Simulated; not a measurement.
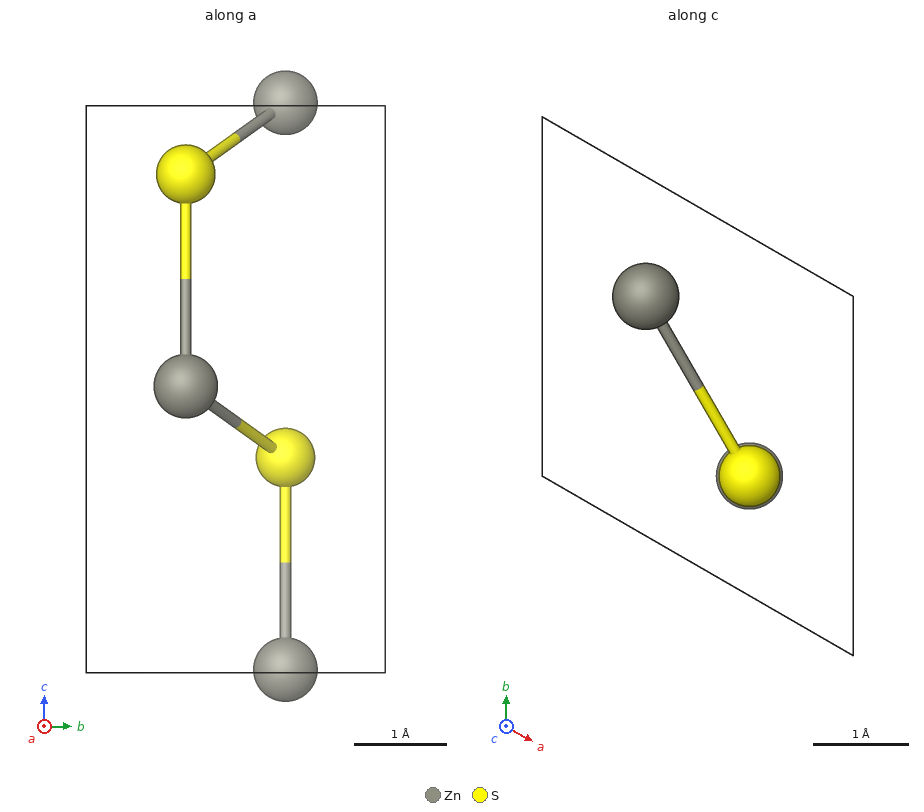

The figure gives a ball-and-stick picture of the atoms, viewed along the a axis and along the c axis. The frame is the simulation cell; atoms at its boundary are shown with their periodic copies.

Full input:
```yaml
crystal:
  lattice:
    - [3.7816882558, 0.0, 0.0]
    - [-1.8908441279, 3.2750380987, 0.0]
    - [0.0, 0.0, 6.2098150251]
  atoms:
    - { symbol: Zn, position: [0.3333333333, 0.6666666667, 0.0054677507] }
    - { symbol: Zn, position: [0.6666666667, 0.3333333333, 0.5054677507] }
    - { symbol: S, position: [0.3333333333, 0.6666666667, 0.3795322493] }
    - { symbol: S, position: [0.6666666667, 0.3333333333, 0.8795322493] }
basis:
  ecutwfc: 420
  ecutrho_ratio: 4
kpoints:
  mp_grid: { grid: [10, 10, 6] }
hamiltonian:
  xc: pbesol
scf:
  occupations: { method: fixed }
output: {}
phonons:
  method: dfpt
  dielectric: true
  rigid_motions: translations
```
Run as:
```sh
dft run input.yaml --threads 4 --pin off --max-ram 7168MiB --backend cpu --events-out ev --progress --plain --runs-dir out
```

Level of theory and settings: DFT PBEsol, scalar-relativistic, plane waves, PAW, E_cut = 420 eV, a 10×10×6 grid in reciprocal space, no spin polarisation.

### Is the electronic structure metallic or gapped?

A semiconductor at this level, with a gap of 2.15 eV on the k-mesh (the true edges may lie between mesh points, so the gap can be somewhat smaller).

### What is the clamped-ion dielectric constant?

ε∞ averages 6.0.

The model was built from a structure as deposited in the Crystallography Open Database. Earlier steps of the study, as a rule a relaxation of our own, may have changed the cell and positions, so they can lie some per cent off the listed ones. It was run through an electronic-structure code as a DFT input.

Timing: the PBEsol phonon run behind this needed 96 s of wall time on 4 threads of Intel Xeon Platinum 8259CL (Skylake/Cascade Lake), with a peak memory of 1.6 GiB. The host was shared with other jobs. The program was a development build.
